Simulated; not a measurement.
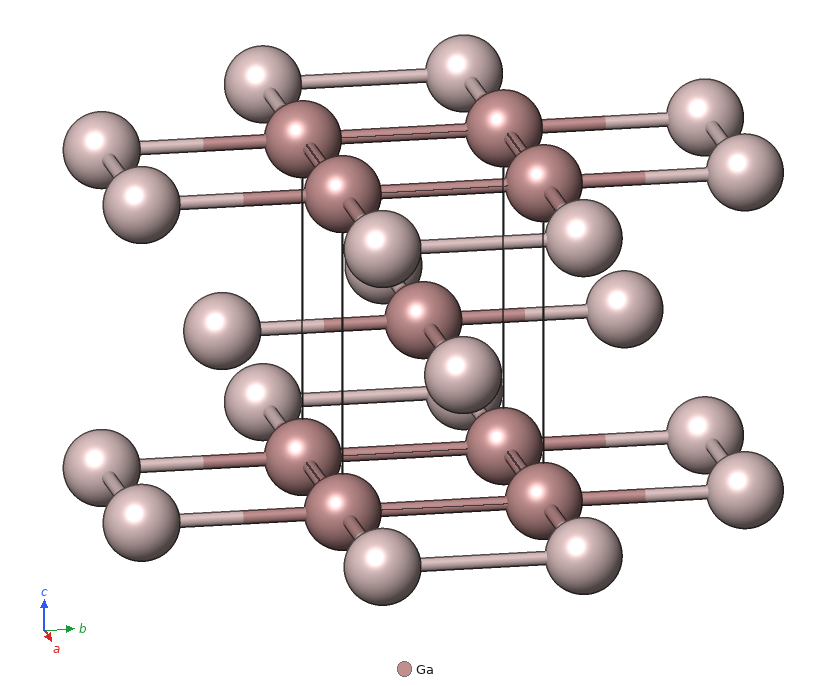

Ball-and-stick drawing of the structure, looking slightly off an axis. Lines trace the edges of the conventional unit cell. Periodic images bonded to atoms of the box are shown as well, in fainter colours.

Ga, space group I4/mmm (No. 139), a = 2.814 Å, b = 2.814 Å, c = 4.534 Å, α = 90.00°, β = 90.00°, γ = 90.00°. Its origin is a structure as deposited in the Crystallography Open Database. Earlier steps of the study may have refined or changed the cell and positions. It was run through an electronic-structure code as a DFT input.

This one geometry was computed with an electronic-structure code (DFT, plane waves, PAW) at four levels of theory: r2SCAN, PBE+D3(BJ), PBEsol and PBE+D3(BJ) with spin-orbit coupling.

> How does the band gap change with the level of theory?

All levels give a metal.

> Collect the results in a table.

| level | cutoff (eV) | k-mesh of the run's cell | gap (eV) | pressure (GPa) |
| --- | --- | --- | --- | --- |
| r2SCAN | 500 | 20×20×20 | metal | -0.3 |
| PBE+D3(BJ) | 420 | 20×20×20 | metal | 0.0 |
| PBEsol | 420 | 20×20×20 | metal | -0.8 |
| PBE+D3(BJ) with spin-orbit coupling | 420 | 20×20×20 | metal | 0.0 |

Gaps are taken on the k-mesh or band path of each run.

Wall times: PBE+D3(BJ) single point, 31 s; PBEsol single point, 31 s; r2SCAN single point, 56 s; PBE+D3(BJ) single point with spin-orbit coupling, 68 s. They ran on one thread (processor not recorded). This isn't a like-for-like benchmark. The program was a development build.
